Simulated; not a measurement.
```cif
data_structure
_symmetry_space_group_name_H-M 'P 1'
_symmetry_Int_Tables_number 1
_cell_length_a 3.1879
_cell_length_b 3.1879
_cell_length_c 14.8137
_cell_angle_alpha 90.000
_cell_angle_beta 90.000
_cell_angle_gamma 120.000
_cell_volume 130.38
loop_
_atom_site_label
_atom_site_type_symbol
_atom_site_fract_x
_atom_site_fract_y
_atom_site_fract_z
_atom_site_occupancy
W1 W 0.33333 0.66667 0.25000 1
W2 W 0.66667 0.33333 0.75000 1
S1 S 0.33333 0.66667 0.64394 1
S2 S 0.66667 0.33333 0.14394 1
S3 S 0.33333 0.66667 0.85606 1
S4 S 0.66667 0.33333 0.35606 1
```

Space group P6₃/mmc.

Computed with DFT PBE, scalar-relativistic, plane waves, PAW.

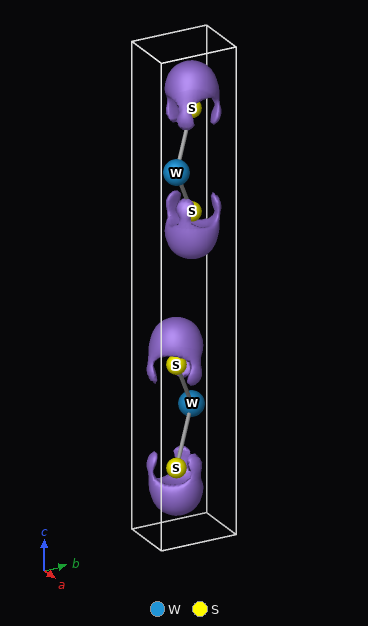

WS₂. Isosurface of the electron localisation function at 0.85 (purple), seen slightly off an axis. Only the valence region is drawn (cores and ρ < 0.01 e/Å³ removed). Sticks mark near contacts.

In a PAW calculation such maps are meaningful between the atoms, not at the nuclei.

Describe the localisation domains.

The surface consists of four lobes on S, pointing away from the bonds (lone pairs), counted in one cell of 6 atoms. Any copies at cell faces, edges or corners count once.

Values along some short contacts:
W–S (2.42 Å): the ELF peaks at about 0.85 in the valence shell of S, 0.8 Å from its nucleus, and is about 0.50 at the midpoint.

Metal or insulator at this level of theory?

It is gapped, with a Kohn–Sham gap of 1.6 eV on the k-point mesh, an upper bound to the gap of this method.

The PBE cell relaxation behind this (6 atoms in its input) needed 1.8 min on 2 threads of Arm Neoverse V1, with a peak memory of 0.51 GiB. Launch command: `dft run input.yaml --threads 2 --pin off --max-ram 5120MiB --backend cpu --events-out ev --progress --plain --runs-dir out`. The host was shared, so the time is rough. The program was a development build.
